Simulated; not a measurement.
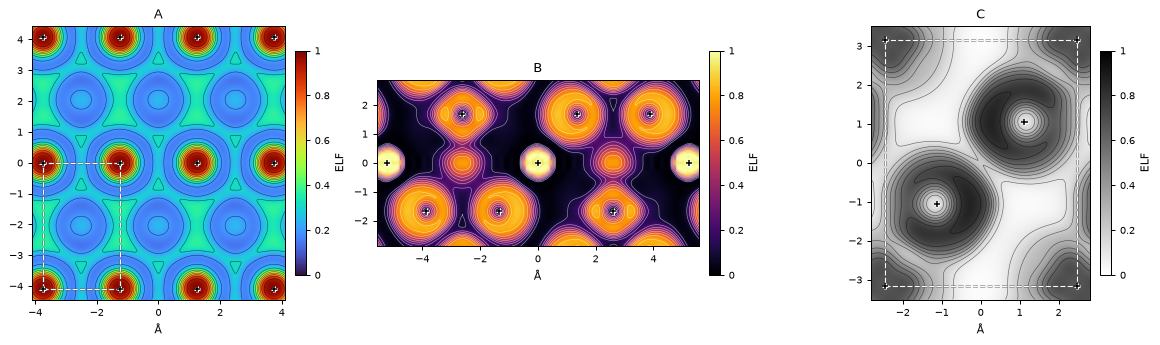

The electron localisation function of 3 systems, each on a plane through atoms (crosses mark nuclei in the plane).

Computed with an electronic-structure code, DFT, PBE, plane-wave PAW, default files, scalar-relativistic, frozen cores.

System 1: LiNbO₂, the (110) plane of the conventional cell. Space group P6₃/mmc; not relaxed (largest force 1.3 eV/Å); computed pressure about 7 GPa in this cell; the program warned that a starting moment wasn't kept; spin-polarised, but the moments vanished.

```
CELL_PARAMETERS angstrom
2.92100 0.00000 0.00000
-1.46050 2.52966 0.00000
0.00000 0.00000 10.45900
ATOMIC_POSITIONS crystal
Li 0.00000 0.00000 0.00000
Li 0.00000 0.00000 0.50000
Nb 0.33333 0.66667 0.75000
Nb 0.66667 0.33333 0.25000
O 0.33333 0.66667 0.12850
O 0.66667 0.33333 0.62850
O 0.33333 0.66667 0.37150
O 0.66667 0.33333 0.87150
```

System 2: PtSe₂, the (110) plane of the conventional cell. Space group P-3m1; computed pressure about 10 GPa in this cell.

System 3: Co, the (010) plane of the conventional cell. Space group P6₃/mmc; computed pressure about −5 GPa in this cell; spin-polarised.

### Match each panel to its system.

Panel A is system 3, Co: the plane holds Co. Co–Co (2.51 Å): the ELF is about 0.25 at the midpoint; no localised pair shows between them. Panel B is system 1, LiNbO₂: the plane holds Li, Nb and O. Li–O (2.16 Å): the ELF peaks at about 0.85 in the valence shell of O, 0.6 Å from its nucleus, and falls to about 0 next to Li (a largely ionic contact). Panel C is system 2, PtSe₂: the plane holds Pt and Se. Pt–Se (2.50 Å): the ELF is about 0.50 at the midpoint.

Run times: 3 timed runs behind this (inputs of 2 to 8 atoms) took 56 s to 2.5 min of wall time each, on one thread of Intel Xeon at 2.5 GHz (Skylake/Cascade Lake). Launch command: `dft run input.yaml --threads 1 --pin off --max-ram 3072MiB --backend cpu --events-out ev --progress --plain --runs-dir out`. The hosts were shared, and the program was a development build.
